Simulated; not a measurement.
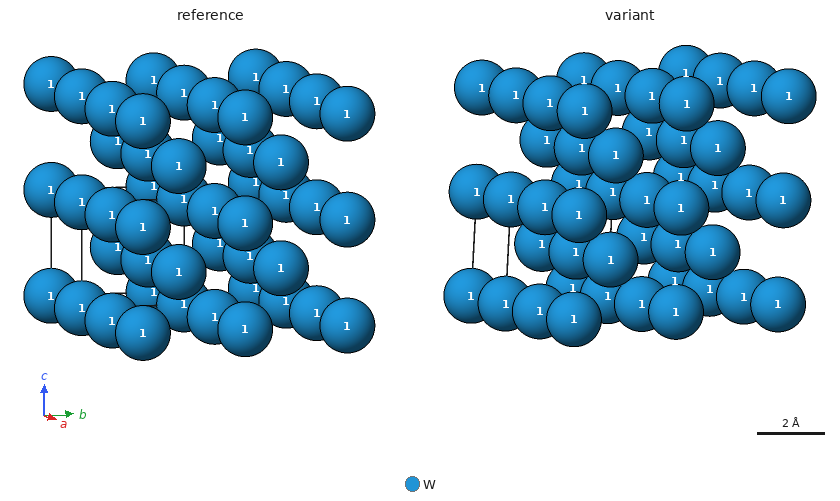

Left: a symmetric starting cell of W. Right: the same structure after one change, at the same scale. The picture is a spheres-only view of the conventional cell (2 times the calculation's cell), repeated 3 × 2 × 2 with one cell outlined, seen slightly off an axis. Lengths and directions refer to the drawn axes.

All numbers below come from an electronic-structure code, DFT PBE, scalar-relativistic, plane waves, PAW. Settings: plane-wave cutoff 420 eV; k-point mesh 15 × 15 × 15; occupations gaussian; smearing width 0.1 eV; no spin polarisation.

What was changed?

The cell is strained by +6.6 % along [1 1 1] and −5.4 % across it (volume −4.5 %), the atoms keeping their fractional coordinates. No relaxation follows. The starting cell wasn't computed here and needn't be at equilibrium, so the pressure needn't be due to the change alone.

And its effect?

Some distances before and after: W–W 2.767 → 2.657 to 2.950 Å. The space group (tolerance 0.01 Å) goes from Im-3m (No. 229) to R-3m (No. 166). The pressure is 14.8 GPa (not all of it need come from the change, since the unchanged cell can be under pressure at this level too). The principal stresses (compression positive) are −5.8 GPa along [1 1 1] and 25.2 GPa across it. All forces vanish by symmetry.

Time and hardware: the PBE single point behind this needed 4 s of wall time on one thread (processor not recorded). The program was a development build.
